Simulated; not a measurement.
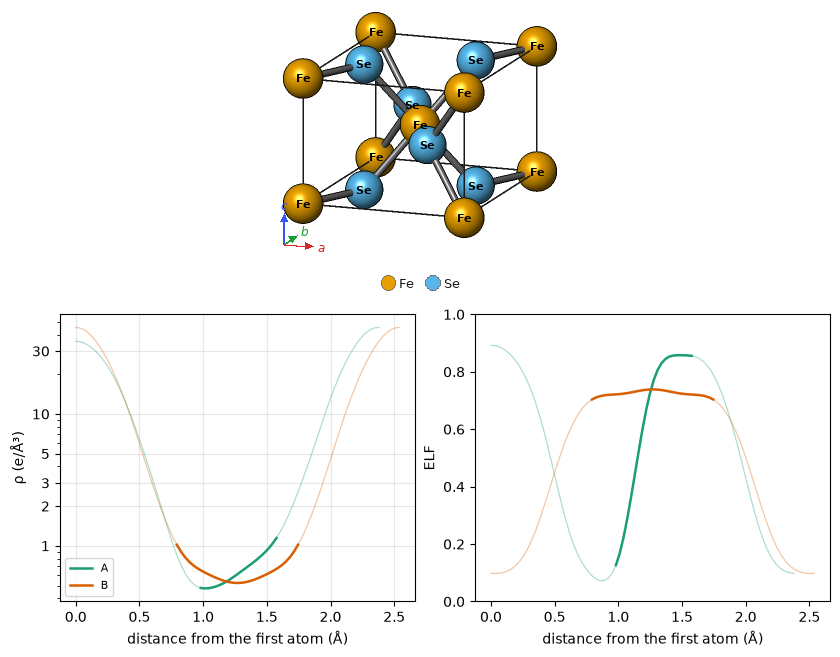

FeSe2. Valence pseudo-density and electron localisation function along straight lines between neighbouring atoms. Thin, pale parts lie inside the atomic spheres. The structure is drawn too.

Space group Pnnm; a structure from a database of computed crystals, not necessarily the ambient phase; started from the database structure prototype, which need not be the ambient phase; changed on purpose from its base cell (uniaxial y strain +0.9%); not relaxed (largest force 0.8 eV/Å); computed without spin polarisation.

These are results of DFT, HSE06, plane waves, PAW, not measurements.

Core electrons are frozen (PAW), and the valence fields are smoothed inside the atomic spheres.

Input

```
crystal:
  lattice:
    - [4.7825605408, 0.0, 0.0]
    - [0.0, 5.8140618794, 0.0]
    - [0.0, 0.0, 3.582941538]
  atoms:
    - { symbol: Fe, position: [0.0, 0.0, 0.0] }
    - { symbol: Fe, position: [0.5, 0.5, 0.5] }
    - { symbol: Se, position: [0.2129931081, 0.3697224399, 0.0] }
    - { symbol: Se, position: [0.7870068919, 0.6302775601, 0.0] }
    - { symbol: Se, position: [0.7129931081, 0.1302775601, 0.5] }
    - { symbol: Se, position: [0.2870068919, 0.8697224399, 0.5] }
kpoints:
  mp_grid: { grid: [4, 4, 4] }
  band_path:
    path:
      - [0.0, 0.0, 0.0]
      - [0.5, 0.0, 0.0]
      - [0.5, 0.5, 0.0]
      - [0.0, 0.5, 0.0]
      - [0.0, 0.0, 0.5]
      - [0.5, 0.0, 0.5]
      - [0.5, 0.5, 0.5]
      - [0.0, 0.5, 0.5]
      - [0.0, -0.5, 0.375]
      - [0.375, 0.0, 0.0]
    npoints: 1
hamiltonian:
  xc: hse06
scf:
  occupations: { method: fixed }
  n_extra_bands: 5
output:
  forces: true
  stress: true
  eigenvalues: true
  write_density: true
  write_potential: true
  elf: true
  volumetric_format: npy
```

Command:

```sh
dft run input.yaml --threads 4 --pin off --max-ram 4608MiB --backend cpu --events-out ev --progress --plain --runs-dir out
```

Below, planes, directions and counts refer to the conventional cell (a = 4.78 Å, b = 5.81 Å, c = 3.58 Å, α = 90.00°, β = 90.00°, γ = 90.00°).

Which curve belongs to which contact (Fe–Se and Se–Se)? The first atom named is at distance zero.

Answer. Curve A: Fe–Se (2.38 Å): the density is about 0.54 e/Å³ at the midpoint, with its minimum of 0.48 e/Å³ about 1.0 Å from Fe; the ELF is about 0.60 at the midpoint. Curve B: Se–Se (2.54 Å): ρ is about 0.52 e/Å³ halfway; the ELF peaks at about 0.75 between the atoms.

The HSE06 single point behind this (6 atoms in its input) took 2 min of wall time on 4 threads of Arm Neoverse V2, with a peak memory of 2.6 GiB. The host was shared, so the time is rough. The program was a development build.
